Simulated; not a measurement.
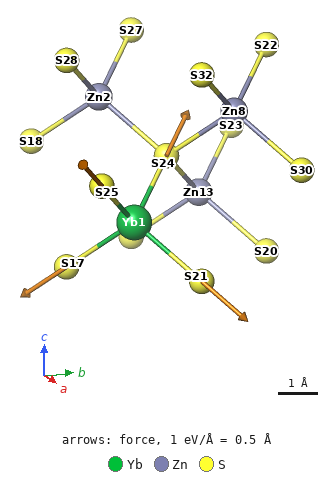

Starting geometry of a defect cell of composition YbZn15S16 with the computed forces as orange arrows. The picture is a ball-and-stick view of the atoms within 4.2 Å of the atom that moves most (axes of the conventional cell (2 times the calculation's cell) (origin shifted)), seen slightly off an axis. Lengths and directions refer to the drawn axes.

The calculation used DFT PBE+U, scalar-relativistic, plane waves, PAW.

Input file:
```yaml
crystal:
  lattice:
    - [-5.4423572611, -5.4423572611, 5.4423572611]
    - [5.4423572611, 5.4423572611, 5.4423572611]
    - [-5.4423572611, 5.4423572611, -5.4423572611]
  atoms:
    - { symbol: Yb, position: [0.25, 0.5, 0.25] }
    - { symbol: Zn, position: [0.5, 0.5, 0.0] }
    - { symbol: Zn, position: [0.25, 0.75, 0.0] }
    - { symbol: Zn, position: [0.75, 0.5, 0.75] }
    - { symbol: Zn, position: [0.5, 0.75, 0.75] }
    - { symbol: Zn, position: [0.25, 0.0, 0.75] }
    - { symbol: Zn, position: [0.0, 0.5, 0.5] }
    - { symbol: Zn, position: [0.75, 0.75, 0.5] }
    - { symbol: Zn, position: [0.5, 0.0, 0.5] }
    - { symbol: Zn, position: [0.25, 0.25, 0.5] }
    - { symbol: Zn, position: [0.0, 0.75, 0.25] }
    - { symbol: Zn, position: [0.75, 0.0, 0.25] }
    - { symbol: Zn, position: [0.5, 0.25, 0.25] }
    - { symbol: Zn, position: [0.0, 0.0, 0.0] }
    - { symbol: Zn, position: [0.75, 0.25, 0.0] }
    - { symbol: Zn, position: [0.0, 0.25, 0.75] }
    - { symbol: S, position: [0.0, 0.25, 0.0] }
    - { symbol: S, position: [0.25, 0.25, 0.75] }
    - { symbol: S, position: [0.0, 0.5, 0.75] }
    - { symbol: S, position: [0.5, 0.25, 0.5] }
    - { symbol: S, position: [0.25, 0.5, 0.5] }
    - { symbol: S, position: [0.0, 0.75, 0.5] }
    - { symbol: S, position: [0.75, 0.25, 0.25] }
    - { symbol: S, position: [0.5, 0.5, 0.25] }
    - { symbol: S, position: [0.25, 0.75, 0.25] }
    - { symbol: S, position: [0.0, 0.0, 0.25] }
    - { symbol: S, position: [0.75, 0.5, 0.0] }
    - { symbol: S, position: [0.5, 0.75, 0.0] }
    - { symbol: S, position: [0.25, 0.0, 0.0] }
    - { symbol: S, position: [0.75, 0.75, 0.75] }
    - { symbol: S, position: [0.5, 0.0, 0.75] }
    - { symbol: S, position: [0.75, 0.0, 0.5] }
  host:
    lattice:
      - [0.0, 2.7211786305, 2.7211786305]
      - [2.7211786305, 0.0, 2.7211786305]
      - [2.7211786305, 2.7211786305, 0.0]
    atoms:
      - { symbol: Zn, position: [0.0, 0.0, 0.0] }
      - { symbol: S, position: [0.25, 0.25, 0.25] }
basis:
  ecutwfc: 420
  xc_grid: 2
kpoints:
  mp_grid: { grid: [2, 2, 2], shift: [0.5, 0.5, 0.5] }
hamiltonian:
  xc: pbe
  hubbard: { sites: [{ species: Yb, l: f, u_eff: 6.0 }] }
scf:
  occupations: { method: gaussian, width: 0.02 }
output:
  forces: true
  stress: false
  eigenvalues: true
  charged_corrections:
    defect_position: [0.25, 0.5, 0.25]
    epsilon: [[9.3731, 0.0, 0.0], [0.0, 9.3731, 0.0], [0.0, 0.0, 9.3731]]
relax:
  adjacent_minimum: "off"
  f_tol: 0.03
  max_steps: 40
```

Command:
```bash
dft run input.yaml --threads 8 --pin off --max-ram 14336MiB --backend cpu --events-out ev --progress --plain --runs-dir out
```

**What follows when this structure is relaxed?**

It isn't relaxed: the largest force vector, on S atoms, is 3.26 eV/Å. The atoms end up moving mostly along the starting forces (cosine between the two patterns 0.92). Over 3 geometry steps the energy falls by 1.594 eV per cell of the calculation. The largest force component goes from 1.9 to 0.008 eV/Å. The largest moves, 0.28 Å, are those of S17, S21, S24 and S25. S24 goes along [−1 1 1]. Largest moves by element: S 0.28 Å, Zn 0.06 Å. Yb stays in place. The cell stays as it was. Among the contacts that change: Yb1–S17 2.357 → 2.632 Å, Zn13–S24 2.357 → 2.327 Å, Zn13–S23 2.357 → 2.337 Å. Among the angles between lasting bonds that change: S23–Zn13–S24 109.5° → 103.4°, Yb1–S24–Zn2 109.5° → 104.0°, Zn2–S24–Zn8 109.5° → 114.3°.

Cost: the PBE+U relaxation behind this (32 atoms in its input) took 61 s of wall time on 8 threads of Arm Neoverse N1, with a peak memory of 1.6 GiB. The machine was shared, so the time is rough. The program was a development build.
